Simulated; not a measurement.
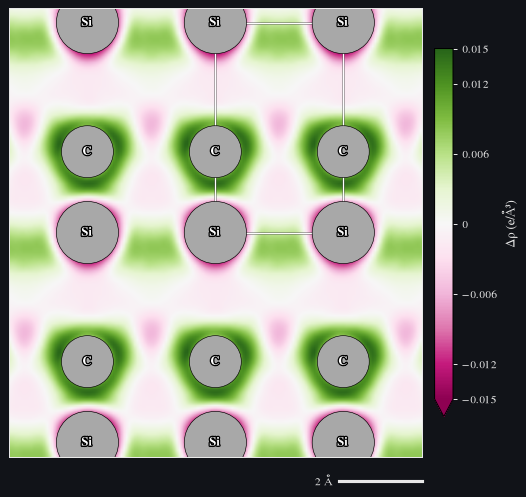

SiC. Difference of the valence pseudo-densities of two functionals at the same geometry, on the (100) plane of the calculation cell: one of LDA and RPBE less the other.

Both computed with an electronic-structure code (plane waves, PAW), on the same k-point mesh. Grey discs cover the atomic cores.

**Which was subtracted from which, and what does the map show?**

It is RPBE less LDA. Against LDA, RPBE gives more density around C (+0.012 e/Å³ on average at 0.8 Å from the nucleus) and a change of +0.008 e/Å³ at the midpoint of Si–C.

Timing: of two timed runs behind this (inputs of 4 atoms), the shorter took 1.5 s of wall time and the longer 1.8 s, on 2 threads of Arm Neoverse V2. The hosts were shared, and the program was a development build.
